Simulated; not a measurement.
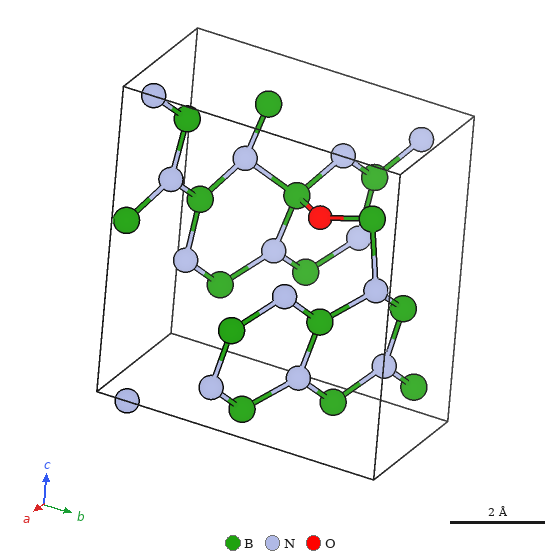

The structure above is drawn in ball-and-stick style and viewed slightly off an axis. The supercell is drawn as a box. The host is BN, in a cell of 24 sites, and the cell carries a charge of -1.

### Where does the cell differ from the host, and how?

An interstitial oxygen atom. It is bonded to two B in a bent arrangement at about 1.5 Å.

All computed values are from DFT PBE+D3(BJ), scalar-relativistic, plane waves, PAW. Settings: E_cut = 420 eV, k-points on a 2×2×2 grid, Gaussian smearing of 0.01 eV, collinear spins.

### Does the calculation give a net moment?

Yes, a net moment of 1.0 μB per cell in this solution.

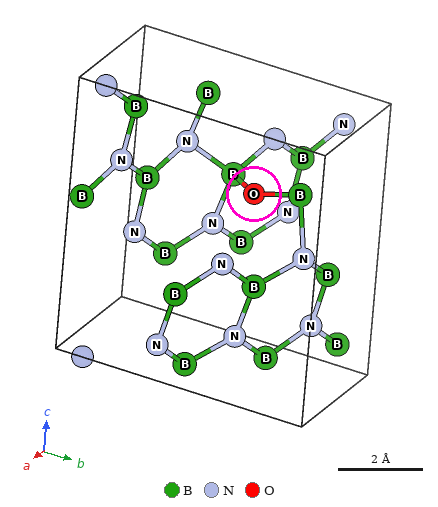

The same cell with a ring at the defect's site.

The atoms were relaxed in the host's cell with DFT PBE+D3(BJ), scalar-relativistic, plane waves, PAW.

Time and hardware: the PBE+D3(BJ) relaxation behind this (25 atoms in its input) took 60 s of wall time on 4 threads of Arm Neoverse V1, with a peak memory of 0.67 GiB. The machine was shared, so the time is rough. The program was a development build.
